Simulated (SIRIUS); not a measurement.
# A series of single points on BaO

System: BaO (2 atoms in the cell).
Method: Kohn-Sham DFT of a periodic cell, PBEsol, dojo-sr-pbesol-0.4.1-standard, no spin polarisation (SIRIUS 7.10.0).

The 7 runs differ only in the geometry, by an even scaling of the cell at fixed fractional positions. The structure derives from an entry of the Crystallography Open Database.

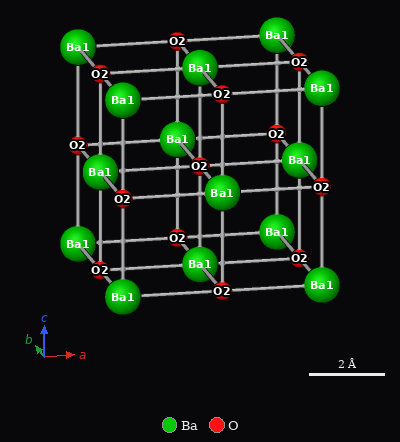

Figure 1. The structure of run 4 (ball-and-stick view of the cell 4 times as large as that of the calculation, set on its symmetry axes, seen slightly off an axis; atoms are numbered from 1 in the order of the input). An atom can appear more than once, as a periodic image.

### Input of run 4
```
{
  "control": {
    "processing_unit": "cpu",
    "verbosity": 2,
    "num_bands_to_print": 15,
    "print_forces": true,
    "print_stress": true
  },
  "parameters": {
    "electronic_structure_method": "pseudopotential",
    "xc_functionals": ["XC_GGA_X_PBE_SOL", "XC_GGA_C_PBE_SOL"],
    "gk_cutoff": 9.2,
    "pw_cutoff": 18.4,
    "ngridk": [8, 8, 8],
    "shiftk": [0, 0, 0],
    "smearing": "fermi_dirac",
    "smearing_width": 0.0018374661,
    "num_bands": 15,
    "num_mag_dims": 0,
    "num_dft_iter": 100,
    "energy_tol": 1e-08,
    "density_tol": 1e-06
  },
  "iterative_solver": {
    "type": "davidson",
    "min_tolerance": 1e-09,
    "tolerance_scale": [0.1, 0.25]
  },
  "mixer": {
    "type": "anderson",
    "beta": 0.7,
    "max_history": 8
  },
  "settings": {
    "tol_ne": 1e-10,
    "pseudo_grid_cutoff": 6.5
  },
  "unit_cell": {
    "lattice_vectors": [
      [0.0, 5.196746842721, 5.196746842721],
      [5.196746842721, 0.0, 5.196746842721],
      [5.196746842721, 5.196746842721, 0.0]
    ],
    "atom_coordinate_units": "lattice",
    "atom_types": ["Ba", "O"],
    "atom_files": {
      "Ba": "Ba.json",
      "O": "O.json"
    },
    "atoms": {
      "Ba": [
        [0.0, 0.0, 0.0]
      ],
      "O": [
        [0.5, 0.5, 0.5]
      ]
    }
  }
}
```

Command:
```bash
upf_to_json Ba.upf
upf_to_json O.upf
OMP_NUM_THREADS=1 sirius.scf --input=sirius.json --output=out.json --task=0
```

Lattice vectors (Å) and fractional positions of run 4:
```
   0.000000    2.750000    2.750000
   2.750000    0.000000    2.750000
   2.750000    2.750000    0.000000
Ba  0.000000  0.000000  0.000000
O   0.500000  0.500000  0.500000
```

Run 2 differs from it as follows:
```diff
-      [0.0, 5.196746842721, 5.196746842721],
-      [5.196746842721, 0.0, 5.196746842721],
-      [5.196746842721, 5.196746842721, 0.0]
+      [0.0, 5.126511924372, 5.126511924372],
+      [5.126511924372, 0.0, 5.126511924372],
+      [5.126511924372, 5.126511924372, 0.0]
```

### Results, with one run withheld

| run | volume per atom (Å³) | free energy per atom, from the lowest run given (meV) | pressure (GPa) | gap on the mesh (eV) |
| --- | --- | --- | --- | --- |
| 1 | 19.549 | 23.46 | 5.97 | 1.57 |
| 2 | 19.965 | ? | ? | ? |
| 3 | 20.381 | 3.06 | 2.01 | 1.75 |
| 4 | 20.797 | 0.00 | 0.35 | 1.83 |
| 5 | 21.213 | 1.04 | −1.14 | 1.90 |
| 6 | 21.629 | 5.74 | −2.48 | 1.97 |
| 7 | 22.045 | 13.71 | −3.66 | 2.03 |

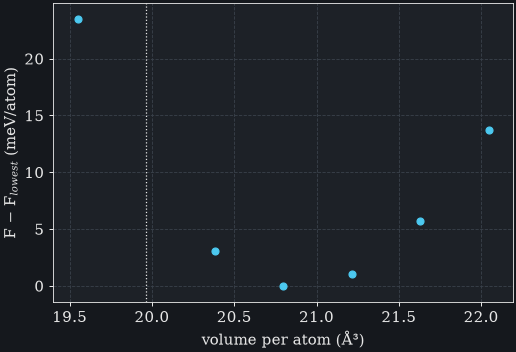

Figure 2. Free energy per atom of the runs given; the dotted line marks run 2.

Fit the runs given and predict run 2.

A cubic polynomial in V^(−2/3) (the Birch–Murnaghan form), fitted to the 6 runs given, misses them by under 0.01 meV per atom. With x = V^(−2/3) − 0.13176 Å⁻², it reads F = −0.10242 − 84.643 x + 6.505e+05 x² + 1.5427e+06 x³ (meV per atom). At run 2 it gives 10.70 meV per atom, and the run itself gives 10.69. The slope of the fit gives a pressure −dF/dV of 3.89 GPa there, and the run prints 3.88 GPa. The fit has its minimum at 20.893 Å³ per atom, where V d²F/dV² gives 77.1 GPa: the bulk modulus at this level, since symmetry fixes the shape and the positions. The gap on the mesh goes, without turning, from 1.57 eV in run 1 to 2.03 eV in run 7; run 2 has 1.67 eV. These are gaps of this functional on this mesh, which can miss the band edges; they aren't the measured gap.

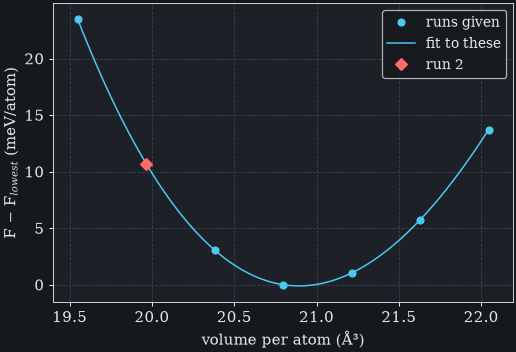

Figure 3. The fit and the withheld run.

### Some lines of the output (run 2)
```
[...]
[find] Total energy                   :     -44.68344350 (Ha),     -89.36688700 (Ry)
[find] Free energy (E-TS)             :     -44.68344350 (Ha),     -89.36688700 (Ry)
[find] band gap (eV)                  :       1.66731545
[find] Efermi                         :       0.37641444
[find] Total energy                   :     -44.68344351 (Ha),     -89.36688702 (Ry)
[find] Free energy (E-TS)             :     -44.68344351 (Ha),     -89.36688702 (Ry)
[find] band gap (eV)                  :       1.66643151
[find] Efermi                         :       0.37643217
[find] Total energy                   :     -44.68344351 (Ha),     -89.36688703 (Ry)
[find] Free energy (E-TS)             :     -44.68344351 (Ha),     -89.36688703 (Ry)
[find] band gap (eV)                  :       1.66658016
[find] Efermi                         :       0.37643180
[find] band gap (eV)                  :       1.66654345
[find] Efermi                         :       0.37643161
```

Timing: 7 timed runs behind this (PBEsol single point; inputs of 2 atoms) took 43 to 45 s of wall time each (median 43 s), on one thread of Arm Neoverse V1. The hosts were shared with other jobs.
